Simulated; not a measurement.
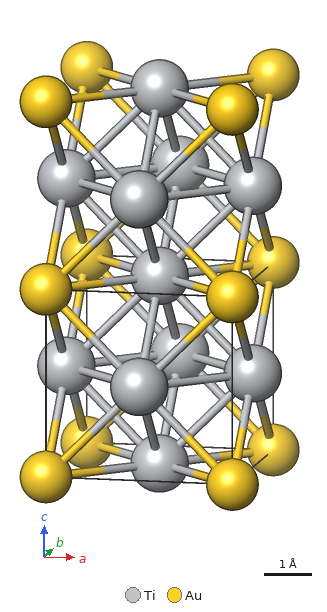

The starting point is a symmetric starting cell of Ti₃Au. Style: ball-and-stick. Shown: the cell of the calculation, repeated 1 × 1 × 2 with one cell outlined, slightly off an axis.

Computed with DFT r2SCAN, scalar-relativistic, plane waves, PAW. Settings: plane-wave cutoff 500 eV; k-point mesh 10 × 10 × 10; occupations gaussian; smearing width 0.1 eV; no spin polarisation.

The variant: All lengths are scaled by +3.4 % (volume +10.5 %), the atoms keeping their fractional coordinates. No relaxation follows. The starting cell wasn't computed here and needn't be at equilibrium, so pressure and forces aren't due to the change alone.

Input file:
```yaml
crystal:
  lattice:
    - [4.28795653, 0.0, 0.0]
    - [0.0, 4.28795653, 0.0]
    - [0.0, 0.0, 4.28795653]
  atoms:
    - { symbol: Ti, position: [0.0, 0.5, 0.5] }
    - { symbol: Ti, position: [0.5, 0.0, 0.5] }
    - { symbol: Ti, position: [0.5, 0.5, 0.0] }
    - { symbol: Au, position: [0.0, 0.0, 0.0] }
basis:
  ecutwfc: 500
kpoints:
  mp_grid: { grid: [10, 10, 10] }
hamiltonian:
  xc: r2scan
scf:
  occupations: { method: gaussian, width: 0.1 }
output:
  forces: true
  stress: true
  eigenvalues: true
```

**What does the calculation give for the changed structure?**

Near-neighbour distances before and after: Au–Ti 2.932 → 3.032 Å, Ti–Ti 2.932 → 3.032 Å. The space group stays Pm-3m (No. 221). The pressure is −16.8 GPa (not all of it need come from the change, since the unchanged cell can be under pressure at this level too). All forces vanish by symmetry.

The changed structure in the same view:

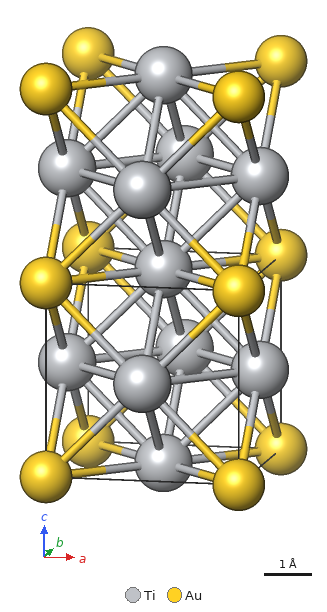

The r2SCAN single point behind this (4 atoms in its input) needed 20 s (wall time) on one thread (processor not recorded). The program was a development build.
